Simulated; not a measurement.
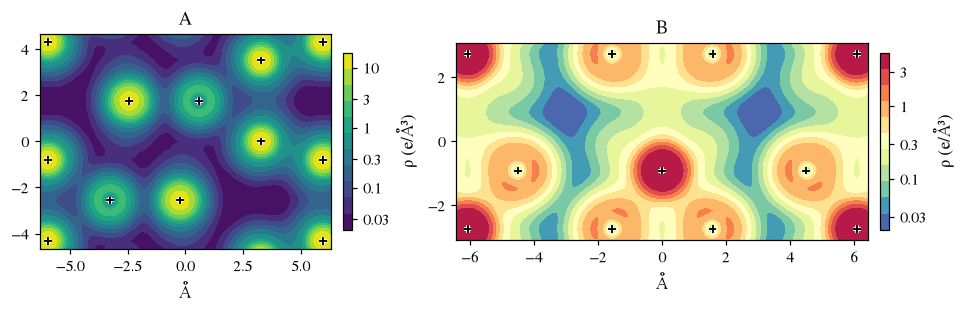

The valence charge density (pseudo) of 2 systems, each on a plane through atoms (crosses mark nuclei in the plane).

Computed with an electronic-structure code, DFT PBE+D3(BJ), scalar-relativistic, plane waves, PAW.

System 1: Te$_{2}$AuCl, the (100) plane of the conventional cell. Space group Cmcm.

System 2: WS$_{2}$, the (110) plane of the conventional cell. Space group P6₃/mmc; a cell that goes back to a database of computed crystals (as listed there, or changed since), not necessarily the ambient phase.

```cif
data_structure
_symmetry_space_group_name_H-M 'P 1'
_symmetry_Int_Tables_number 1
_cell_length_a 3.1541
_cell_length_b 3.1541
_cell_length_c 12.1448
_cell_angle_alpha 90.000
_cell_angle_beta 90.000
_cell_angle_gamma 120.000
_cell_volume 104.63
loop_
_atom_site_label
_atom_site_type_symbol
_atom_site_fract_x
_atom_site_fract_y
_atom_site_fract_z
_atom_site_occupancy
W1 W 0.33333 0.66667 0.75000 1
W2 W 0.66667 0.33333 0.25000 1
S1 S 0.33333 0.66667 0.12034 1
S2 S 0.66667 0.33333 0.62034 1
S3 S 0.33333 0.66667 0.37966 1
S4 S 0.66667 0.33333 0.87966 1
```

### Which map belongs to which system?

Panel A is system 1, Te$_{2}$AuCl: the plane holds Te, Au and Cl. Te–Te (2.80 Å): ρ is about 0.45 e/Å³ halfway. Panel B is system 2, WS$_{2}$: the plane holds W and S. W–S (2.41 Å): ρ is about 0.63 e/Å³ halfway.

Timing: of two timed runs behind this (PBE+D3(BJ) cell relaxation; inputs of 6 to 8 atoms), the shorter needed 29 s of wall time and the longer 4.2 min, on 1 to 2 threads of Arm Neoverse V1 or Arm Neoverse V2. Launch command of the longer: `dft run input.yaml --threads 2 --pin off --max-ram 5120MiB --backend cpu --events-out ev --progress --plain --runs-dir out`. The hosts were shared, and the program was a development build.
